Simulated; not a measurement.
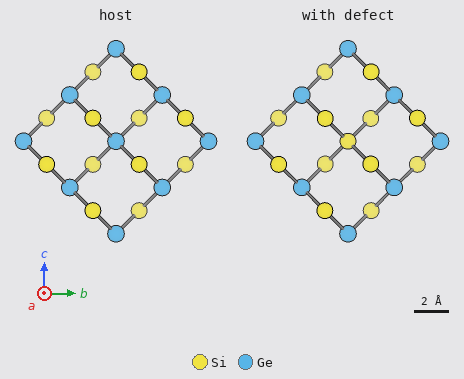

Left: perfect SiGe. Right: the same region with one point defect, after relaxing the atoms in a supercell of 54 sites. Style: ball-and-stick. Shown: the atoms within 6.0 Å of one point, in a slice 5.0 Å thick across the line of sight, along the a axis.

Level of theory: DFT PBE, scalar-relativistic, plane waves, PAW. Settings: plane-wave cutoff 420 eV; k-point mesh 1 × 1 × 1; occupations gaussian; smearing width 0.01 eV; no spin polarisation. The cell is small and the k-mesh coarse, so the numbers are rough. The axes drawn are those of the host's conventional cell.

**Which defect is it?**

A germanium atom is replaced by silicon.

The charge state of the cell is 0.

**How does the lattice respond?**

In the host the Ge atom has 4 Si at 2.42 Å; the Si atom ends with 4 Si at 2.39 Å. Of the host's atoms, a silicon atom moves furthest from its site, by 0.04 Å. Relaxing the atoms from the host's sites lowers the energy by 0.03 eV. At a tolerance of 0.02 Å the relaxed supercell has space group F-43m.

Wall times with 54 atoms in the input, where recorded: PBE single point, 13 s; PBE relaxation, 37 s. They ran on 4 threads of Arm Neoverse V1. This isn't a like-for-like benchmark. The machines were shared with other jobs. The program was a development build.
